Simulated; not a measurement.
## GeSe2: a changed input and its effect

System: GeSe2 (I-42d, 6 atoms in the cell).
Method of run A: DFT LDA, scalar-relativistic, plane waves, PAW, PAW set soft_1, no spin polarisation.

The structure derives from a Materials Project entry. Text and figures count atoms from 1; the logs count them from 0 in places.

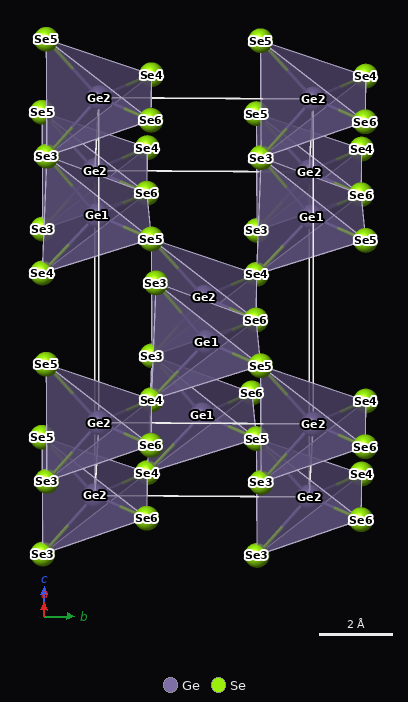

Figure 1. The starting structure (polyhedral view of the cell 2 times as large as that of the calculation, set on its symmetry axes, seen at an oblique angle; polyhedra are completed across the faces of the cell; atoms are numbered from 1 in the order of the input). An atom can appear more than once, as a periodic image.

### Input file, run A
```yaml
crystal:
  lattice:
    - [-2.9683150457, 2.9683150457, 4.7856540259]
    - [2.9683150457, -2.9683150457, 4.7856540259]
    - [2.9683150457, 2.9683150457, -4.7856540259]
  atoms:
    - { symbol: Ge, position: [0.75, 0.25, 0.5] }
    - { symbol: Ge, position: [0.0, 0.0, 0.0] }
    - { symbol: Se, position: [0.63704322, 0.625, 0.51204322] }
    - { symbol: Se, position: [0.375, 0.88704322, 0.01204322] }
    - { symbol: Se, position: [0.875, 0.36295678, 0.98795678] }
    - { symbol: Se, position: [0.11295678, 0.125, 0.48795678] }
basis:
  ecutwfc: 420
kpoints:
  mp_grid: { grid: [6, 6, 6] }
hamiltonian:
  xc: lda
  pseudopotentials: { kind: paw, paw: { folder: soft_1 } }
scf:
  occupations: { method: gaussian, width: 0.02 }
output:
  forces: true
  stress: true
  eigenvalues: true
  write_density: true
  write_potential: true
  elf: true
  volumetric_format: npy
relax:
  adjacent_minimum: "off"
  f_tol: 0.005
  max_steps: 80
  cell: { stress_tol: 0.05 }
```

Launched with:
```bash
dft run input.yaml --threads 4 --pin off --max-ram 8192MiB --backend cpu --events-out ev --progress --plain --runs-dir out
```

Hardware: 4 threads of AMD EPYC (Zen 3), 16 GiB of memory available, shared host.

### Output, shortened to warnings, some set-up lines, iterations and results (run A)
```
Warning: [file] the record states the generating functional pbe (its physics header spells it `PBE`), which answers neither for hamiltonian.xc's functional nor for the lda family's — results may be inconsistent (PPs are generated against a specific XC)
Warning: [file] the record states the generating functional pbe (its physics header spells it `PBE`), which answers neither for hamiltonian.xc's functional nor for the lda family's — results may be inconsistent (PPs are generated against a specific XC)
Basis set: ecut = 420 eV, 3283 PW (Γ)
Symmetry: 8 space group operations
k-points: 30 of 216 (time reversal used)
Initial density: superposition of atomic densities (chi_scale 0.1, normalization cell, long waves kept (reshape's long-wave potential 0.03 eV rms))
[...]
SCF iter   1: F=—  HF=-29966.447202 eV  |F-HF|=—  |Δ(HF+E_count)|=         —  Δρ=3.65e-2  dr2=2.36e0  ethr=3.10e-3  ⟨swp⟩=6.2  Hψ=6297  notcnv=0
SCF iter   2: F=—  HF=-29965.795299 eV  |F-HF|=—  |Δ(HF+E_count)|=   6.52e-1  Δρ=1.83e-2  dr2=4.36e-1  ethr=2.57e-3  ⟨swp⟩=3.4  Hψ=2640  notcnv=0  defer=92
SCF iter   3: F=—  HF=-29965.622944 eV  |F-HF|=—  |Δ(HF+E_count)|=   1.72e-1  Δρ=5.47e-3  dr2=4.95e-2  ethr=4.74e-4  ⟨swp⟩=2.6  Hψ=2629  notcnv=0  defer=92
SCF iter   4: F=—  HF=-29965.595419 eV  |F-HF|=—  |Δ(HF+E_count)|=   2.75e-2  Δρ=1.30e-3  dr2=3.69e-3  ethr=5.38e-5  ⟨swp⟩=3.0  Hψ=2817  notcnv=0  defer=92
SCF iter   5: F=—  HF=-29965.596149 eV  |F-HF|=—  |Δ(HF+E_count)|=   7.30e-4  Δρ=4.32e-4  dr2=3.13e-4  ethr=4.01e-6  ⟨swp⟩=2.0  Hψ=2478  notcnv=0  defer=92
[... 65 lines ...]
SCF iter   4: F=—  HF=-29965.694940 eV  |F-HF|=—  |Δ(HF+E_count)|=   2.35e-6  Δρ=2.51e-6  dr2=4.72e-9  ethr=1.21e-10  ⟨swp⟩=2.8  Hψ=3476  notcnv=0
SCF iter   5: F=—  HF=-29965.694940 eV  |F-HF|=—  |Δ(HF+E_count)|=  9.86e-10  Δρ=1.26e-6  dr2=6.69e-10  ethr=5.13e-12  ⟨swp⟩=2.0  Hψ=3044  notcnv=0
SCF iter   6: F=-29965.694940 eV  HF=-29965.694940 eV  |F-HF|=1.82e-10  |Δ(HF+E_count)|=   1.71e-9  Δρ=3.46e-7  dr2=1.04e-11  ethr=1.00e-12  ⟨swp⟩=4.3  Hψ=8802  notcnv=0
SCF 9 converged in 6 iterations: F = -29965.694940 eV  dr2 = 1.04e-11
relax step   9: F+E_penalty+E_count = -29965.69493976 eV  Δ(F+E_penalty+E_count) = +2.637e-3 eV  max|allowed force component| = 5.322e-4 eV/Å  Δτ_max = 0.0000 Å  P = -0.006 …
basis re-selected at this cell: Δ(F+E_penalty+E_count) = +2.637e-3 eV, ΔP = -0.006 GPa vs the last step (what re-selecting the basis moved, of the pressure what is left beyond the Pulay correction that the steps carried, after the strain that the cell walked since its last selection, with what the …
SCF converged after 6 iterations
Free energy (F): -29965.694940 eV
Harris-Foulkes:  -29965.694940 eV  (|F-HF|=1.82e-10)
Internal energy: -29965.694940 eV  (E = F + TS)
E sigma→0 (E₀):  -29965.694940 eV
Fermi energy:    7.151085 eV
--- Per-component energies (eV) ---
  E_band       = -1978.491297
  E_kinetic    = 629.901596
  E_local      = -15847.578390  (includes V_loc(G=0)·N_el)
  E_nonlocal   = -955.368549
  E_hartree    = 8030.580536
  E_xc         = -480.203067
  E_vxc        = -491.399417  (∫ρ·V_xc dr)
  E_paw        = -12056.286616  (= ΣΔE_a)
  E_vpaw       = -1375.206228  (= ΣTr[D̂ρ^β])
  E_aug_tail   = -0.001455  (compensation charges beyond the density's cutoff)
  E_ewald      = -9299.425088
  E_core_change = 12.686093  (= ΣΔE_core)
  E_smearing   = -0.000000  (= −TS)
  E_closure    = 0.000000  (closes the sum)
  Σ components = -29965.694940   (vs F -29965.694940, Δ=0.00e0)
--- Forces (eV/Å), atoms counted from 1 ---
  atom   1  Ge     0.00000000     0.00000000     0.00000000
  atom   2  Ge    -0.00000000    -0.00000000    -0.00000000
  atom   3  Se    -0.00000000    -0.00053217     0.00000000
  atom   4  Se    -0.00053217     0.00000000     0.00000000
  atom   5  Se     0.00053217     0.00000000    -0.00000000
  atom   6  Se    -0.00000000     0.00053217    -0.00000000
  max |Σ_I F_I| component: 4.99e-18 eV/Å
--- Stress (GPa, compression-positive) ---
       -0.009722       0.000000       0.000000
        0.000000      -0.009722      -0.000000
        0.000000      -0.000000       0.001268
  P = ⅓ Tr σ = -0.0061 GPa (-0.061 kbar)
--- Relaxed structure (8 steps of the walk, 8 accepted, 1 SCFs on fresh bases) ---
  F+E_penalty+E_count = -29965.69493976 eV   max|allowed force component| = 5.322e-4 eV/Å   (the final SCF, on the basis selected at the relaxed cell)
  cell:  # Å, volume = 150.8638 Å³
    - [-2.7676966536128593, 2.7676966536128593, 4.923658618575684]
    - [2.7676966536128593, -2.7676966536128593, 4.923658618575684]
    - [2.7676966536128593, 2.7676966536128593, -4.923658618575684]
  atoms:
[...]
```

For run B the input was changed thus:
```diff
-basis:
-  ecutwfc: 420
+  dispersion: d3bjatm
-  write_density: true
-  write_potential: true
-  elf: true
-  volumetric_format: npy
```

Predict how the results change.

The total energies belong to different models, so their difference says nothing on which is more stable or more accurate. The gap on the mesh goes from 1.04 to 0.61 eV. The volume per atom goes from 25.14 to 23.19 Å³. The SCF takes 62 iterations over all geometry steps against 57.

### Output, shortened to warnings, some set-up lines, iterations and results (run B)
```
Warning: [file] the record states the generating functional pbe (its physics header spells it `PBE`), which answers neither for hamiltonian.xc's functional nor for the lda family's — results may be inconsistent (PPs are generated against a specific XC)
Warning: [file] the record states the generating functional pbe (its physics header spells it `PBE`), which answers neither for hamiltonian.xc's functional nor for the lda family's — results may be inconsistent (PPs are generated against a specific XC)
Warning: the engine holds no damping parameters fitted to this dispersion correction and functional, so the run takes those fitted to pbe (hamiltonian.dispersion, under Limitations)
Basis set: ecut = 420 eV, 3283 PW (Γ)
Symmetry: 8 space group operations
k-points: 30 of 216 (time reversal used)
Initial density: superposition of atomic densities (chi_scale 0.1, normalization cell, long waves kept (reshape's long-wave potential 0.03 eV rms))
[...]
SCF iter   1: F=—  HF=-29968.055813 eV  |F-HF|=—  |Δ(HF+E_count)|=         —  Δρ=3.65e-2  dr2=2.36e0  ethr=3.10e-3  ⟨swp⟩=6.2  Hψ=6297  notcnv=0
SCF iter   2: F=—  HF=-29967.403910 eV  |F-HF|=—  |Δ(HF+E_count)|=   6.52e-1  Δρ=1.83e-2  dr2=4.36e-1  ethr=2.57e-3  ⟨swp⟩=3.4  Hψ=2640  notcnv=0  defer=92
SCF iter   3: F=—  HF=-29967.231555 eV  |F-HF|=—  |Δ(HF+E_count)|=   1.72e-1  Δρ=5.47e-3  dr2=4.95e-2  ethr=4.74e-4  ⟨swp⟩=2.6  Hψ=2629  notcnv=0  defer=92
SCF iter   4: F=—  HF=-29967.204030 eV  |F-HF|=—  |Δ(HF+E_count)|=   2.75e-2  Δρ=1.30e-3  dr2=3.69e-3  ethr=5.38e-5  ⟨swp⟩=3.0  Hψ=2817  notcnv=0  defer=92
SCF iter   5: F=—  HF=-29967.204760 eV  |F-HF|=—  |Δ(HF+E_count)|=   7.30e-4  Δρ=4.32e-4  dr2=3.13e-4  ethr=4.01e-6  ⟨swp⟩=2.0  Hψ=2478  notcnv=0  defer=92
[... 70 lines ...]
SCF iter   4: F=—  HF=-29967.601842 eV  |F-HF|=—  |Δ(HF+E_count)|=   3.88e-6  Δρ=3.74e-6  dr2=8.51e-9  ethr=2.13e-10  ⟨swp⟩=3.0  Hψ=3680  notcnv=0
SCF iter   5: F=—  HF=-29967.601842 eV  |F-HF|=—  |Δ(HF+E_count)|=   4.13e-9  Δρ=1.79e-6  dr2=1.23e-9  ethr=9.25e-12  ⟨swp⟩=2.0  Hψ=3042  notcnv=0
SCF iter   6: F=-29967.601842 eV  HF=-29967.601842 eV  |F-HF|=2.84e-10  |Δ(HF+E_count)|=   2.95e-9  Δρ=4.99e-7  dr2=2.32e-11  ethr=1.00e-12  ⟨swp⟩=3.0  Hψ=6800  notcnv=0
SCF 9 converged in 6 iterations: F = -29967.601842 eV  dr2 = 2.32e-11
relax step   9: F+E_penalty+E_count = -29967.60184218 eV  Δ(F+E_penalty+E_count) = +3.578e-3 eV  max|allowed force component| = 6.014e-4 eV/Å  Δτ_max = 0.0000 Å  P = -0.010 …
basis re-selected at this cell: Δ(F+E_penalty+E_count) = +3.578e-3 eV, ΔP = -0.012 GPa vs the last step (what re-selecting the basis moved, of the pressure what is left beyond the Pulay correction that the steps carried, after the strain that the cell walked since its last selection, with what the …
SCF converged after 6 iterations
Free energy (F): -29967.601842 eV
Harris-Foulkes:  -29967.601842 eV  (|F-HF|=2.84e-10)
Internal energy: -29967.601842 eV  (E = F + TS)
E sigma→0 (E₀):  -29967.601842 eV
Fermi energy:    8.242377 eV
--- Per-component energies (eV) ---
  E_band       = -1883.098214
  E_kinetic    = 633.013787
  E_local      = -15112.462733  (includes V_loc(G=0)·N_el)
  E_nonlocal   = -955.376166
  E_hartree    = 7710.055043
  E_xc         = -482.044737
  E_vxc        = -493.769648  (∫ρ·V_xc dr)
  E_paw        = -12055.995403  (= ΣΔE_a)
  E_vpaw       = -1374.612222  (= ΣTr[D̂ρ^β])
  E_aug_tail   = -0.001476  (compensation charges beyond the density's cutoff)
  E_ewald      = -9715.499204
  E_disp       = -1.977046  (pairwise vdW)
  E_core_change = 12.686093  (= ΣΔE_core)
  E_smearing   = -0.000000  (= −TS)
  E_closure    = 0.000000  (closes the sum)
  Σ components = -29967.601842   (vs F -29967.601842, Δ=0.00e0)
--- Forces (eV/Å), atoms counted from 1 ---
  atom   1  Ge    -0.00000000     0.00000000    -0.00000000
  atom   2  Ge    -0.00000000     0.00000000    -0.00000000
  atom   3  Se     0.00000000    -0.00060138    -0.00000000
  atom   4  Se    -0.00060138     0.00000000     0.00000000
  atom   5  Se     0.00060138     0.00000000     0.00000000
  atom   6  Se     0.00000000     0.00060138    -0.00000000
  max |Σ_I F_I| component: 5.70e-17 eV/Å
--- Stress (GPa, compression-positive) ---
       -0.015942       0.000000      -0.000000
        0.000000      -0.015942      -0.000000
        0.000000      -0.000000       0.000900
  P = ⅓ Tr σ = -0.0103 GPa (-0.103 kbar)
--- Relaxed structure (8 steps of the walk, 7 accepted, 1 SCFs on fresh bases) ---
  F+E_penalty+E_count = -29967.60184218 eV   max|allowed force component| = 6.014e-4 eV/Å   (the final SCF, on the basis selected at the relaxed cell)
  cell:  # Å, volume = 139.1315 Å³
    - [-2.628439607091312, 2.6284396070913125, 5.034651644812432]
    - [2.628439607091312, -2.6284396070913125, 5.034651644812432]
[...]
```

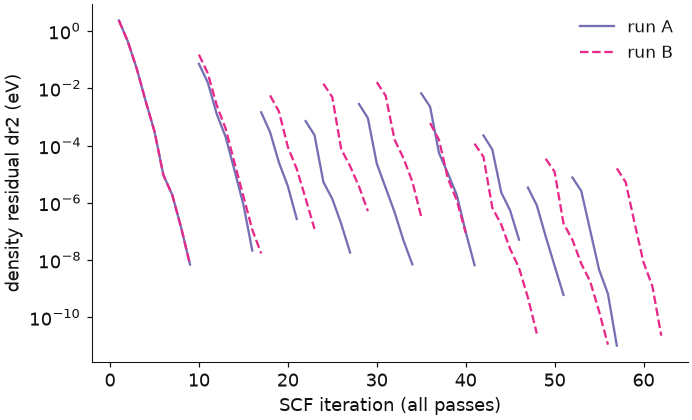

Figure 2. Convergence of the two runs: density residual dr2 against the SCF iteration. A break in a curve parts two SCF passes. Run A takes 57 iterations in all, and run B takes 62.

### The two runs side by side

| quantity | run A | run B |
| --- | --- | --- |
| outcome | converged | converged |
| free energy per atom (eV) | −4994.2825 | −4994.6003 |
| gap on the mesh (eV) | 1.04 | 0.61 |
| pressure (GPa) | −0.01 | −0.01 |
| volume per atom (Å³) | 25.14 | 23.19 |
| largest force (eV/Å) | 0.001 | 0.001 |
| SCF iterations | 57 | 62 |
| irreducible k-points | 30 | 30 |
| wall time (shared host) | 67 s | 70 s |

For run A: Warnings: the PAW datasets were made with another functional. For run B: Warnings: the PAW datasets were made with another functional; the dispersion correction has no parameters fitted for this combination and takes those fitted for PBE.
